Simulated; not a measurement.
TiO, space group Fm-3m (No. 225), a = 4.293 Å, b = 4.293 Å, c = 4.293 Å, α = 90.00°, β = 90.00°, γ = 90.00°

```tsv
site	Wyckoff	x	y	z
Ti	4a	0.0000	0.0000	0.0000
O	4b	0.5000	0.0000	0.0000
```

Origin: a calculation's input that goes back to an entry of the Crystallography Open Database (an earlier step may have relaxed or displaced it).

Q: Describe the coordination of Ti.

A: TiO6: an essentially ideal octahedron (coordination number 6, S = 0.00; next best trigonal prism, S = 16.7). Bonds: 6 × Ti–O 2.15 Å. The next neighbour, not counted, lies at 3.04 Å.

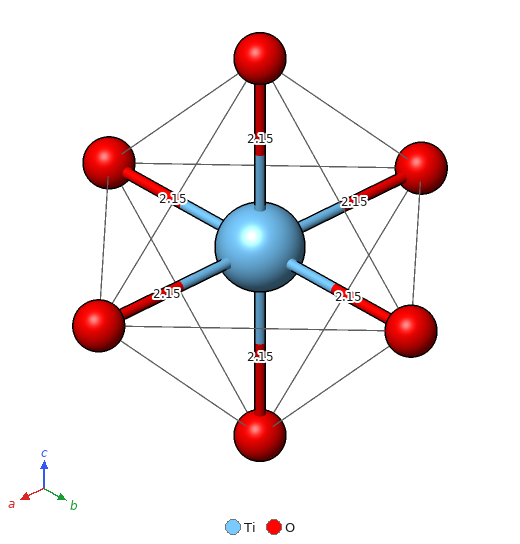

The polyhedron about Ti. The shape measure S (0 to 100) is the computed least-squares distance from an ideal polyhedron; S = 0 means ideal.

Timing: the calculation behind this (2 atoms in its input) took 65 s (wall time) on one thread of Arm Neoverse N1. The host was shared, and the program was a development build.
